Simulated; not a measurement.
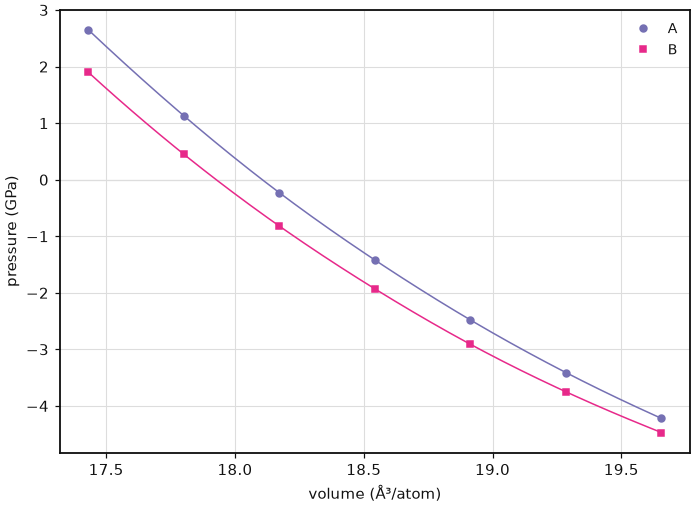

Plotted: pressure against volume, with one curve for each functional, for Ga (space group C2/c). The labels are replaced by letters. In alphabetical order the cases are: PBEsol; r2SCAN.

How it was computed, with an electronic-structure code: all-electron LAPW DFT, no spin polarisation; energies at scaled volumes of the given cell, shape and fractions fixed, counted from the fit's minimum, third-order Birch-Murnaghan fit. All runs: no spin polarisation.

k mesh 10×10×8; occupations Fermi–Dirac; smearing width 0.05 eV; potentials all electron LAPW, scalar relativistic.

**Which letter stands for which functional?**

A: r2SCAN; B: PBEsol.

Caveats: the atomic fractions, and in a volume scan the shape, are frozen while scaling, which makes layered, chain and framework solids too stiff.

Wall time of the runs with 2 atoms in the input: PBEsol equation of state, 4.4 min; r2SCAN equation of state, 6.2 min. They ran on one thread of Intel Xeon at 2.7 GHz. Each time covers all that its run computed. The hosts were shared with other jobs. The program was a development build.
